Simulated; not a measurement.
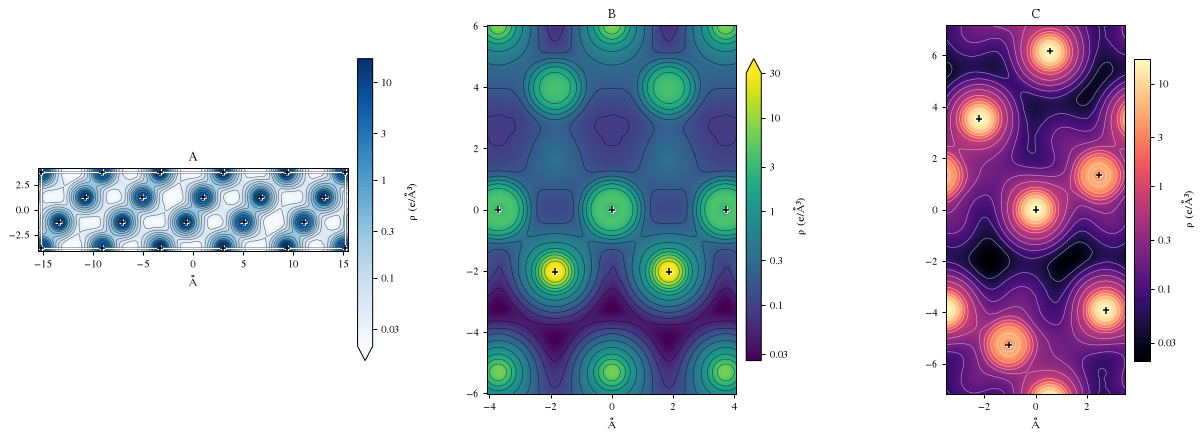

The valence charge density (pseudo) of 3 systems, each on a plane through atoms (crosses mark nuclei in the plane).

Level of theory: DFT PBE+D3(BJ), scalar-relativistic, plane waves, PAW.

System 1: Te2W, the (100) plane of the conventional cell. Space group Pmn2₁.

System 2: Bi2Te3, the (110) plane of the conventional cell. Space group R-3m.

```yaml
crystal:
  lattice:
    - [4.38593, 0.00000, 0.00000]
    - [-2.19297, 3.79833, 0.00000]
    - [0.00000, 0.00000, 30.31595]
  atoms:
    - { symbol: Bi, position: [0.33333, 0.66667, 0.06678] }
    - { symbol: Bi, position: [0.00000, 0.00000, 0.40011] }
    - { symbol: Bi, position: [0.66667, 0.33333, 0.73345] }
    - { symbol: Bi, position: [0.33333, 0.66667, 0.26655] }
    - { symbol: Bi, position: [0.00000, 0.00000, 0.59989] }
    - { symbol: Bi, position: [0.66667, 0.33333, 0.93322] }
    - { symbol: Te, position: [0.00000, 0.00000, 0.00000] }
    - { symbol: Te, position: [0.66667, 0.33333, 0.33333] }
    - { symbol: Te, position: [0.33333, 0.66667, 0.66667] }
    - { symbol: Te, position: [0.00000, 0.00000, 0.20942] }
    - { symbol: Te, position: [0.66667, 0.33333, 0.54275] }
    - { symbol: Te, position: [0.33333, 0.66667, 0.87608] }
    - { symbol: Te, position: [0.66667, 0.33333, 0.12392] }
    - { symbol: Te, position: [0.33333, 0.66667, 0.45725] }
    - { symbol: Te, position: [0.00000, 0.00000, 0.79058] }
```

System 3: ZrSe3, the (101) plane of the conventional cell. Space group P2₁/m.

```xyz
8
Lattice="5.3456 0.0000 0.0123 0.0000 3.7184 0.0000 -1.1934 0.0000 9.2635" Properties=species:S:1:pos:R:3 pbc="T T T"
Zr    0.7354    0.9296    6.1263
Zr    3.4169    2.7888    3.1495
Se    3.4152    0.9296    5.1615
Se    0.7370    2.7888    4.1142
Se    2.1864    0.9296    1.5853
Se    1.9659    2.7888    7.6905
Se    4.5820    0.9296    1.4942
Se   -0.4297    2.7888    7.7815
```

### Match each panel to its system.

Panel A is system 2, Bi2Te3: the plane holds Bi and Te. Bi–Te (3.07 Å): ρ is about 0.29 e/Å³ halfway. Panel B is system 3, ZrSe3: the plane holds Zr and Se. Zr–Se (2.75 Å): ρ at the midpoint is about 0.35 e/Å³. Panel C is system 1, Te2W: the plane holds Te and W. Te–W (2.81 Å): the density is about 0.43 e/Å³ at the midpoint.

Run times: 3 timed runs behind this (PBE+D3(BJ) cell relaxation; inputs of 5 to 12 atoms) took 2.4 to 6.2 min of wall time each, on 2 to 8 threads of various Arm Neoverse processors. Launch command of the longest: `dft run input.yaml --threads 8 --pin off --max-ram 22528MiB --backend cpu --events-out ev --progress --plain --runs-dir out`. The hosts were shared, and the program was a development build.
